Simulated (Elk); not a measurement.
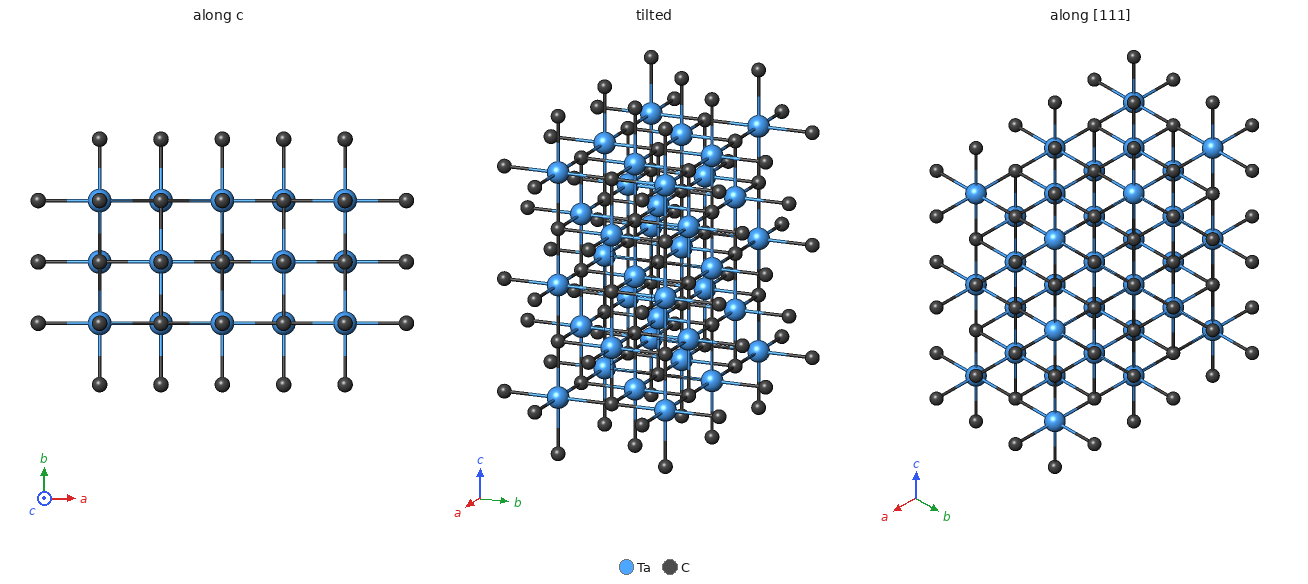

A ball-and-stick picture of a crystal structure, seen along the c axis, slightly off an axis and along [111]. A block of 2×1×2 cells is shown, with one conventional unit cell in solid outline. Some atoms of the next cells are drawn as well. Cell: a = 4.454 Å, b = 4.454 Å, c = 4.454 Å, α = 90.00°, β = 90.00°, γ = 90.00°.

The structure is one of TaC. Space group: Fm-3m (No. 225). Lattice: face-centred cubic. This arrangement goes by the name rock salt (NaCl type). It has 8 atoms to the cell (4 Ta, 4 C). Ta is linked to six C in an octahedral arrangement at about 2.2 Å. Around each C lie six Ta in an octahedral arrangement at about 2.2 Å. Not all metal-metal contacts are counted. The bonds build a three-dimensional framework.

The cell started as a structure as deposited in the Crystallography Open Database. Earlier steps of the study may have refined or changed the cell and positions. It was set up as input for a calculation with Elk.

The Elk run behind this (2 atoms in its input) lasted 6.8 min of wall time on one thread (processor not recorded).
